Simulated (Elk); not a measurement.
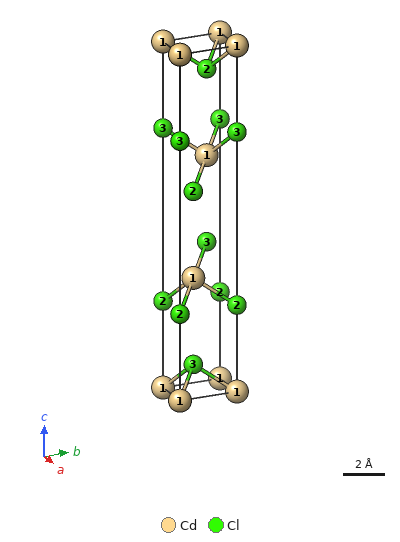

Figure 1. The input geometry (ball-and-stick view of the cell 3 times as large as that of the calculation, set on its symmetry axes, seen slightly off an axis; atoms are numbered from 1 in the order of the input). Near neighbours in the crystal (not all of them lie inside the picture): Cd has 6 Cl at 2.66 Å; Cl has 3 Cd at 2.66 Å.

## Run report: CdCl₂, density-of-states calculation

CdCl₂ (R-3m, 3 atoms in the cell), computed with DFT, PBE, all-electron APW+lo, core hole, Dirac cores, scalar-relativistic bands, no spin polarisation (Elk 11.2.3 (patched build)).

The structure derives from an entry of the Crystallography Open Database. It belongs to a series of runs on one base structure; here: hole of 1 electron in 3d5/2 of atom 1 (Cd).

### The input (elk.in)
```
tasks
  0
  10

xctype
  20

rgkmax
  7.0

gmaxvr
  12.0

lmaxapw
  8

lmaxo
  6

lmaxi
  3

nrmtscf
  1.5

nempty
  10

epspot
  1e-06

epsengy
  1e-05

maxscl
  120

lradstp
  4

swidth
  0.001

sppath
  './'

avec
  3.63772278990 2.10024023201 10.99820604532
  -3.63772278990 2.10024023201 10.99820604532
  0.00000000000 -4.20048046402 10.99820604532

atoms
  2
  'Cd_h1.in'
  1
  0.000000000000 0.000000000000 0.000000000000   0.000 0.000 0.000
  'Cl.in'
  2
  0.250000000000 0.250000000000 0.250000000000   0.000 0.000 0.000
  0.750000000000 0.750000000000 0.750000000000   0.000 0.000 0.000

ngridk
  6 6 6

wplot
  150 100 1
  -0.45 0.75
```

Command:
```bash
OMP_NUM_THREADS=1 elk
```

### Standard output
```
┌─────────────────────────────────┐
│ Elk code version 11.2.3 started │
└─────────────────────────────────┘

Info(readinput): the functional depends on the density's gradient
 twice the muffin-tin radial points are taken where nrmtscf is not given

┌──────────────────┐
│ Current task : 0 │
└──────────────────┘

Warning(gndstate): core states of species 1 leak from the muffin-tin :   0.1793703556E-03

┌───────────────────┐
│ Current task : 10 │
└───────────────────┘

Info(writedos):
 Total density of states written to TDOS.OUT

 Partial density of states written to PDOS_Sss_Aaaaa.OUT
 for all species and atoms

 Spin-quantisation axis :    0.000000000       0.000000000       1.000000000

 Eigenvalues of a random matrix symmetrised with the site
 symmetries in the Yₗₘ basis written to ELMIREP.OUT for all
 species and atoms. Degenerate eigenvalues correspond to
 irreducible representations of each site symmetry group

 Interstitial density of states written to IDOS.OUT

 Fermi energy is at zero in plots

 DOS units are states/Hartree/unit cell

┌──────────────────┐
│ Elk code stopped │
└──────────────────┘
```

### INFO.OUT (set-up, first and last loops)
```
┌─────────────────────────┐
│ Elk code version 11.2.3 │
└─────────────────────────┘

All units are atomic (Hartree, Bohr, etc.)

┌─────────────────────────────────────────────────┐
│ Ground-state run starting from atomic densities │
└─────────────────────────────────────────────────┘

Lattice vectors :
   3.637722790       2.100240232       10.99820605
  -3.637722790       2.100240232       10.99820605
   0.000000000      -4.200480464       10.99820605

Reciprocal lattice vectors :
  0.8636151887      0.4986084617      0.1904306115
 -0.8636151887      0.4986084617      0.1904306115
 -0.2004186603E-16 -0.9972169233      0.1904306115

Unit cell volume      :    504.1638200
Brillouin zone volume :   0.4920032013

Muffin-tin inner radius fraction :   0.1000000000E-01

Nuclei treated as point charges

Species : 1 (Cd_h1)
 parameters loaded from : Cd_h1.in
 name : cadmium
 nuclear charge    :   -48.00000000
 electronic charge :    48.00000000
 atomic mass :    204912.7176
 muffin-tin radius :    2.580000000
 number of radial points in muffin-tin :    897
 inner part over the whole radius :   0.9895696599E-02
 number on inner part of muffin-tin    :    645
 approximate nuclear radius :   0.8708852602E-04
 number of mesh points to nuclear radius :    335
 atomic positions (lattice), magnetic fields (Cartesian) :
  1 :   0.00000000  0.00000000  0.00000000    0.00000000  0.00000000  0.00000000

Species : 2 (Cl)
 parameters loaded from : Cl.in
 name : chlorine
 nuclear charge    :   -17.00000000
 electronic charge :    17.00000000
 atomic mass :    64626.86550
 muffin-tin radius :    2.180000000
 number of radial points in muffin-tin :    597
 inner part over the whole radius :   0.9626282615E-02
 number on inner part of muffin-tin    :    421
 approximate nuclear radius :   0.6305718926E-04
 number of mesh points to nuclear radius :    201
 atomic positions (lattice), magnetic fields (Cartesian) :
  1 :   0.25000000  0.25000000  0.25000000    0.00000000  0.00000000  0.00000000
  2 :  -0.25000000 -0.25000000 -0.25000000    0.00000000  0.00000000  0.00000000

Total number of atoms per unit cell :    3
Total muffin-tin volume :    158.7299155
 ratio of muffin-tin to unit cell volume :   0.3148379736

Spin treatment :
 spin-unpolarised

Number of Bravais lattice symmetries :   12
Number of crystal symmetries         :   12
Crystal has inversion symmetry
Real symmetric eigensolver will be used

k-point grid :      6     6     6
k-point offset :    0.000000000       0.000000000       0.000000000
k-point set is reduced with full crystal symmetry group
Total number of k-points :       32

Muffin-tin radius times maximum |G+k| :    7.000000000
 using average radius
Maximum |G+k| for APW functions       :    3.025936599
Maximum (1/2)|G+k|²                   :    4.578146152
Maximum |G| for potential and density :    12.00000000
Constant for pseudocharge density :    8
 order of it for each species :   15  15
 order of it for pair densities of each species (exact exchange by exxq0 0: 15) :   12   8
Radial integration step length :    4

G-vector grid sizes :     45    45    45
Number of G-vectors :    14677

Maximum angular momentum used for
 APW functions            :    8
 outer part of muffin-tin :    6
 inner part of muffin-tin :    3

Total nuclear charge    :   -82.00000000
Total core charge       :    49.00000000
Total valence charge    :    33.00000000
Total excess charge     :    0.000000000
Total electronic charge :    82.00000000

Effective Wigner radius, rₛ :    1.136465889

Number of empty states         :     30
Total number of valence states :     47
Total number of core states    :     50

Third-order local-orbitals added for an l without core states : T
Total number of local-orbitals :     47

Exchange-correlation functional :     20     0     0
 Perdew-Burke-Ernzerhof, Phys. Rev. Lett. 77, 3865 (1996)
 gradient requirement :    1
 generalised gradient approximation (GGA)

Smearing type :    3
 Fermi-Dirac
Smearing width :   0.1000000000E-02
Effective electronic temperature (K) :    315.7750248

Mixing type :    3
 Broyden mixing, J. Phys. A: Math. Gen. 17, L317 (1984)

Kohn-Sham potential initialised from atomic data

┌──────────────────────────────┐
│ Self-consistent loop started │
└──────────────────────────────┘

┌─────────────────┐
│ Loop number : 1 │
└─────────────────┘

Energies :
 Fermi                       :     0.63026482743220E-01
 sum of occupied eigenvalues :     -3916.3502165355
 electron kinetic            :      6780.7496944424
 core electron kinetic       :      6536.1688924182
 Coulomb                     :     -13075.959702848
 Coulomb potential           :     -10418.632336058
 nuclear-nuclear             :     -598.94096207910
 electron-nuclear            :     -14547.948854536
 Hartree                     :      2070.9301137676
 Madelung                    :     -7866.6435348186
 xc potential                :     -278.46757492003
 exchange                    :     -205.77592357471
 correlation                 :     -3.9027702832540
 electron entropic           :    -0.38760992764501E-03
 total energy                :     -6504.8890898731

Charges :
 core                        :    49.00000000
 valence                     :    33.00000000
 interstitial                :    4.509162254
 muffin-tins (core leakage)
  species : 1 (Cd_h1)
   atom 1                    :    46.08692598     (  0.1840945301E-03)
  species : 2 (Cl)
   atom 1                    :    15.70195588     (  0.1608815827E-04)
   atom 2                    :    15.70195588     (  0.1608815827E-04)
 total in muffin-tins        :    77.49083775
 total calculated charge     :    81.99837650
 total charge                :    82.00000000
 error                       :   0.1623500557E-02

┌─────────────────┐
│ Loop number : 2 │
└─────────────────┘

Energies :
 Fermi                       :     0.63872192117961E-01
 sum of occupied eigenvalues :     -3916.2960179106
 electron kinetic            :      6779.7267092209
 core electron kinetic       :      6535.4658354509
 Coulomb                     :     -13075.967380242
 Coulomb potential           :     -10418.589881946
 nuclear-nuclear             :     -598.94096207910
 electron-nuclear            :     -14548.004131656
 Hartree                     :      2070.9777134930
 Madelung                    :     -7866.6724392692
 xc potential                :     -277.43284518538
 exchange                    :     -205.77583173831
 correlation                 :     -3.9028117703858
 electron entropic           :    -0.38614037169609E-03
 total energy                :     -6505.9197006705

Charges :
 core                        :    49.00000000
 valence                     :    33.00000000
 interstitial                :    4.510363731
 muffin-tins (core leakage)
  species : 1 (Cd_h1)
   atom 1                    :    46.08941759     (  0.1839838845E-03)
  species : 2 (Cl)
   atom 1                    :    15.70010934     (  0.1609432623E-04)
   atom 2                    :    15.70010934     (  0.1609432623E-04)
 total in muffin-tins        :    77.48963627
 total calculated charge     :    81.99837669
 total charge                :    82.00000000
 error                       :   0.1623308561E-02

RMS change in Kohn-Sham potential (target) :   0.2908390727     (  0.1000000000E-05)
Absolute change in total energy (target)   :    1.030610797     (  0.1000000000E-04)

[... loops left out ...]

┌──────────────────┐
│ Loop number : 16 │
└──────────────────┘

Energies :
 Fermi                       :     0.16654710632053
 sum of occupied eigenvalues :     -3908.1855459222
 electron kinetic            :      6781.0729554347
 core electron kinetic       :      6535.5159360859
 Coulomb                     :     -13075.725089463
 Coulomb potential           :     -10416.395426226
 nuclear-nuclear             :     -598.94096207910
 electron-nuclear            :     -14549.529927972
 Hartree                     :      2072.7458005880
 Madelung                    :     -7867.5273763507
 xc potential                :     -272.86307513130
 exchange                    :     -205.75664740021
 correlation                 :     -3.9041990284406
 electron entropic           :    -0.36654428011936E-03
 total energy                :     -6504.3133470017

Charges :
 core                        :    49.00000000
 valence                     :    33.00000000
 interstitial                :    4.540962034
 muffin-tins (core leakage)
  species : 1 (Cd_h1)
   atom 1                    :    46.22772325     (  0.1793703561E-03)
  species : 2 (Cl)
   atom 1                    :    15.61565736     (  0.1633084939E-04)
   atom 2                    :    15.61565736     (  0.1633084939E-04)
 total in muffin-tins        :    77.45903797
 total calculated charge     :    81.99839124
 total charge                :    82.00000000
 error                       :   0.1608755005E-02

RMS change in Kohn-Sham potential (target) :   0.1957125246E-07 (  0.1000000000E-05)
Absolute change in total energy (target)   :   0.3820271559E-05 (  0.1000000000E-04)

Convergence targets achieved

┌──────────────────┐
│ Loop number : 17 │
└──────────────────┘

Energies :
 Fermi                       :     0.16654710216178
 sum of occupied eigenvalues :     -3908.1855462955
 electron kinetic            :      6781.0729552323
 core electron kinetic       :      6535.5159358651
 Coulomb                     :     -13075.725089463
 Coulomb potential           :     -10416.395426529
 nuclear-nuclear             :     -598.94096207910
 electron-nuclear            :     -14549.529927649
 Hartree                     :      2072.7458002646
 Madelung                    :     -7867.5273761987
 xc potential                :     -272.86307499837
 exchange                    :     -205.75664739213
 correlation                 :     -3.9041990285448
 electron entropic           :    -0.36654424872887E-03
 total energy                :     -6504.3133471960

Charges :
 core                        :    49.00000000
 valence                     :    33.00000000
 interstitial                :    4.540962088
 muffin-tins (core leakage)
  species : 1 (Cd_h1)
   atom 1                    :    46.22772321     (  0.1793703556E-03)
  species : 2 (Cl)
   atom 1                    :    15.61565735     (  0.1633084905E-04)
   atom 2                    :    15.61565735     (  0.1633084905E-04)
 total in muffin-tins        :    77.45903791
 total calculated charge     :    81.99839125
 total charge                :    82.00000000
 error                       :   0.1608754994E-02

┌──────────────────────────────┐
│ Self-consistent loop stopped │
└──────────────────────────────┘

Warning : core states of species 1 leak from the muffin-tin :   0.1793703556E-03

Wrote STATE.OUT
```

### File EVALCORE.OUT
```
Species :    1 (Cd_h1), atom :    1
 n =  1, l =  0, k =  1 :   -975.3954041
 n =  2, l =  0, k =  1 :   -145.8174792
 n =  2, l =  1, k =  1 :   -135.8341212
 n =  2, l =  1, k =  2 :   -128.7598952
 n =  3, l =  0, k =  1 :   -27.72420964
 n =  3, l =  1, k =  1 :   -23.74293730
 n =  3, l =  1, k =  2 :   -22.45461194
 n =  3, l =  2, k =  2 :   -15.45749112
 n =  3, l =  2, k =  3 :   -15.19324592
 n =  4, l =  0, k =  1 :   -3.984261098

Species :    2 (Cl), atom :    1
 n =  1, l =  0, k =  1 :   -100.7561881
 n =  2, l =  0, k =  1 :   -8.945261133
 n =  2, l =  1, k =  1 :   -6.742320052
 n =  2, l =  1, k =  2 :   -6.679973779

Species :    2 (Cl), atom :    2
 n =  1, l =  0, k =  1 :   -100.7561881
 n =  2, l =  0, k =  1 :   -8.945261133
 n =  2, l =  1, k =  1 :   -6.742320052
 n =  2, l =  1, k =  2 :   -6.679973779
```

### File LINENGY.OUT
```
Species : 1 (Cd_h1), atom : 1
 APW functions :
  l = 0, energy derivative = 0 :   0.1500000000
  l = 1, energy derivative = 0 :   0.1500000000
  l = 2, energy derivative = 0 :   0.1500000000
  l = 3, energy derivative = 0 :   0.1500000000
  l = 4, energy derivative = 0 :   0.1500000000
  l = 5, energy derivative = 0 :   0.1500000000
  l = 6, energy derivative = 0 :   0.1500000000
  l = 7, energy derivative = 0 :   0.1500000000
  l = 8, energy derivative = 0 :   0.1500000000
 local-orbital functions :
  l.o. = 1, l = 0, energy derivative = 0 :   0.1500000000
  l.o. = 1, l = 0, energy derivative = 1 :   0.1500000000
  l.o. = 2, l = 1, energy derivative = 0 :   0.1500000000
  l.o. = 2, l = 1, energy derivative = 1 :   0.1500000000
  l.o. = 3, l = 2, energy derivative = 0 :   0.1500000000
  l.o. = 3, l = 2, energy derivative = 1 :   0.1500000000
  l.o. = 4, l = 1, energy derivative = 0 :   0.1500000000
  l.o. = 4, l = 1, energy derivative = 0 :   -2.518684421
  l.o. = 5, l = 2, energy derivative = 0 :   0.1500000000
  l.o. = 5, l = 2, energy derivative = 0 :  -0.4044357767

Species : 2 (Cl), atom : 1
 APW functions :
  l = 0, energy derivative = 0 :   0.1500000000
  l = 1, energy derivative = 0 :   0.1500000000
  l = 2, energy derivative = 0 :   0.1500000000
  l = 3, energy derivative = 0 :   0.1500000000
  l = 4, energy derivative = 0 :   0.1500000000
  l = 5, energy derivative = 0 :   0.1500000000
  l = 6, energy derivative = 0 :   0.1500000000
  l = 7, energy derivative = 0 :   0.1500000000
  l = 8, energy derivative = 0 :   0.1500000000
 local-orbital functions :
  l.o. = 1, l = 0, energy derivative = 0 :   0.1500000000
  l.o. = 1, l = 0, energy derivative = 1 :   0.1500000000
  l.o. = 2, l = 1, energy derivative = 0 :   0.1500000000
  l.o. = 2, l = 1, energy derivative = 1 :   0.1500000000
  l.o. = 3, l = 0, energy derivative = 0 :   0.1500000000
  l.o. = 3, l = 0, energy derivative = 0 :  -0.3307922589
  l.o. = 4, l = 2, energy derivative = 0 :   0.3000000000
  l.o. = 4, l = 2, energy derivative = 1 :   0.3000000000
  l.o. = 5, l = 2, energy derivative = 0 :   0.3000000000
  l.o. = 5, l = 2, energy derivative = 1 :   0.3000000000
  l.o. = 5, l = 2, energy derivative = 2 :   0.3000000000

Species : 2 (Cl), atom : 2
 APW functions :
  l = 0, energy derivative = 0 :   0.1500000000
  l = 1, energy derivative = 0 :   0.1500000000
  l = 2, energy derivative = 0 :   0.1500000000
  l = 3, energy derivative = 0 :   0.1500000000
  l = 4, energy derivative = 0 :   0.1500000000
  l = 5, energy derivative = 0 :   0.1500000000
  l = 6, energy derivative = 0 :   0.1500000000
  l = 7, energy derivative = 0 :   0.1500000000
  l = 8, energy derivative = 0 :   0.1500000000
 local-orbital functions :
  l.o. = 1, l = 0, energy derivative = 0 :   0.1500000000
  l.o. = 1, l = 0, energy derivative = 1 :   0.1500000000
  l.o. = 2, l = 1, energy derivative = 0 :   0.1500000000
  l.o. = 2, l = 1, energy derivative = 1 :   0.1500000000
  l.o. = 3, l = 0, energy derivative = 0 :   0.1500000000
  l.o. = 3, l = 0, energy derivative = 0 :  -0.3307922589
  l.o. = 4, l = 2, energy derivative = 0 :   0.3000000000
  l.o. = 4, l = 2, energy derivative = 1 :   0.3000000000
  l.o. = 5, l = 2, energy derivative = 0 :   0.3000000000
  l.o. = 5, l = 2, energy derivative = 1 :   0.3000000000
  l.o. = 5, l = 2, energy derivative = 2 :   0.3000000000
```

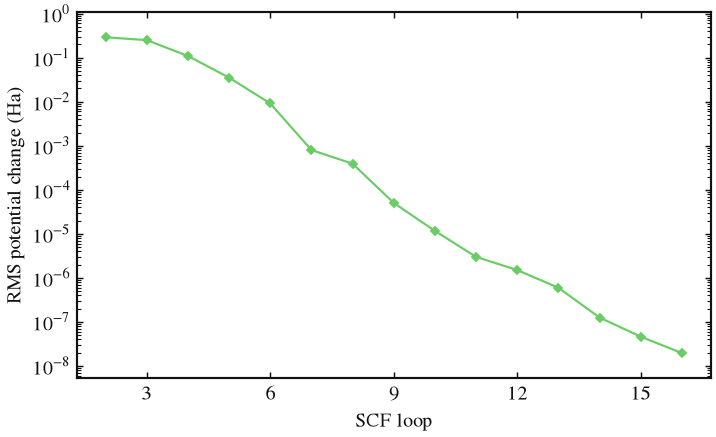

Figure 2. Convergence of the self-consistent field: RMS potential change against the SCF loop. The residual falls at every step.

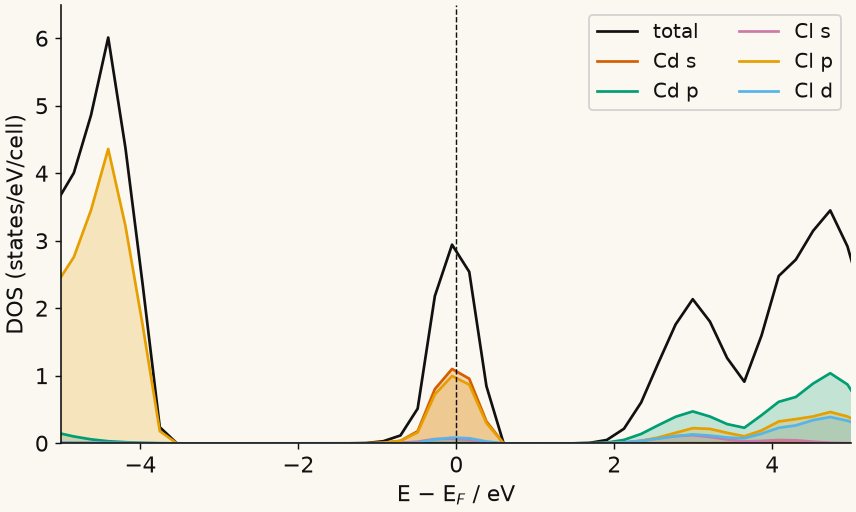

Figure 3. Density of states (resolved by atom and angular momentum inside the muffin-tin spheres), with energies from the Fermi level.

### Results in brief

- outcome: converged
- space group (tolerance 0.01 Å): R-3m (166)
- total energy: −6504.313347 hartree
- Fermi energy: 0.166547 hartree
- hardware: 1 thread of Arm Neoverse N1, 24 GiB of memory available, shared host
- wall time: 43 s
- peak memory: 0.08 GiB

### Remarks

The program warns: core states of species 1 leak from the muffin-tin.
